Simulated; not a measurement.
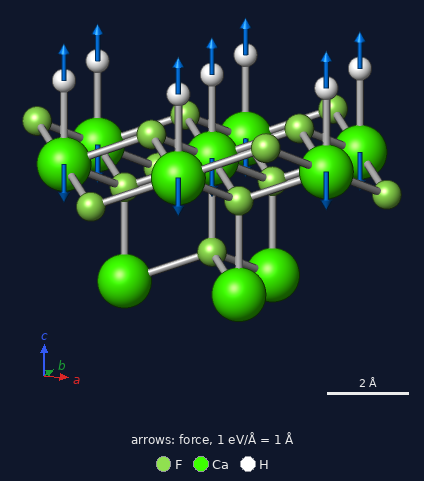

Starting geometry of a slab of composition Ca3HF6 (cut from the Fm-3m phase) with the computed forces as blue arrows. A ball-and-stick model of the atoms within 5.8 Å of the atom that moves most (axes of the 2 × 2 repeat of the cell, outlined in the plane, without the vacuum), seen slightly off an axis.

Case: H put at a top Ca site. The slab is the (1 1 1) face of CaF2 with H on it. 4 atoms are held fixed.

These are results of DFT PBEsol, scalar-relativistic, plane waves, PAW, not measurements.

Input file:
```yaml
crystal:
  lattice:
    - [3.8330589177, 0.0, 0.0]
    - [-1.9165294588, 3.3195263969, 0.0]
    - [0.0, 0.0, 26.8241987519]
  atoms:
    - { symbol: F, position: [0.0, 0.0, 0.3168780577] }
    - { symbol: Ca, position: [0.6666666667, 0.3333333333, 0.3460464919] }
    - { symbol: F, position: [0.3333333333, 0.6666666667, 0.3752149261] }
    - { symbol: F, position: [0.6666666667, 0.3333333333, 0.4335517944] }
    - { symbol: Ca, position: [0.3333333333, 0.6666666667, 0.4626169947] }
    - { symbol: F, position: [0.0, 0.0, 0.4920093031] }
    - { symbol: F, position: [0.3333333333, 0.6666666667, 0.5498192886] }
    - { symbol: Ca, position: [0.0, 0.0, 0.5790803724] }
    - { symbol: F, position: [0.6666666667, 0.3333333333, 0.6089681954] }
    - { symbol: H, position: [0.0, 0.0, 0.6566863029], spin: 1.0 }
basis:
  ecutwfc: 420
kpoints:
  mp_grid: { grid: [9, 9, 1] }
hamiltonian:
  xc: pbesol
scf:
  occupations: { method: gaussian, width: 0.05 }
output:
  forces: true
  eigenvalues: true
  populations: true
  write_density: true
  write_potential: true
  elf: true
  volumetric_format: npy
magnetization:
  spin_polarized: true
relax:
  adjacent_minimum: "off"
  f_tol: 0.03
  max_steps: 70
  constraints: [{ sites: [0, 1, 2, 3] }]
efield:
  axis: 3
  dipole_correction: true
  ramp_width: 0.04
```

Launched with:
```bash
dft run input.yaml --threads 2 --pin off --max-ram 5120MiB --backend cpu --events-out ev --progress --plain --runs-dir out
```

**Is this structure relaxed? If not, where do the atoms go?**

It isn't relaxed: the largest force vector, on Ca8, is 0.98 eV/Å. The final displacements follow the starting forces only in part (cosine between the two patterns 0.70). After 6 geometry steps the energy has fallen by 0.215 eV per cell of the calculation. Largest force component left free by the constraints: 0.98 eV/Å at the start, 0.016 eV/Å at the end. The atom that moves furthest is H10 (0.83 Å along the normal (+c)). By element the largest moves are H 0.83 Å, F 0.01 Å, Ca 0.01 Å. The lattice vectors keep their values. Among the contacts that change: Ca8–H10 2.082 → 2.917 Å, Ca5–F7 2.339 → 2.331 Å.

Limits of the set-up: the periodic images lie only 3.8 Å apart, so the values are limited by the cell's size.

Cost: the PBEsol relaxation behind this (10 atoms in its input) needed 4.2 min (wall time) on 2 threads of Arm Neoverse V2, with a peak memory of 0.72 GiB. The host was shared, so the time is rough. The program was a development build.
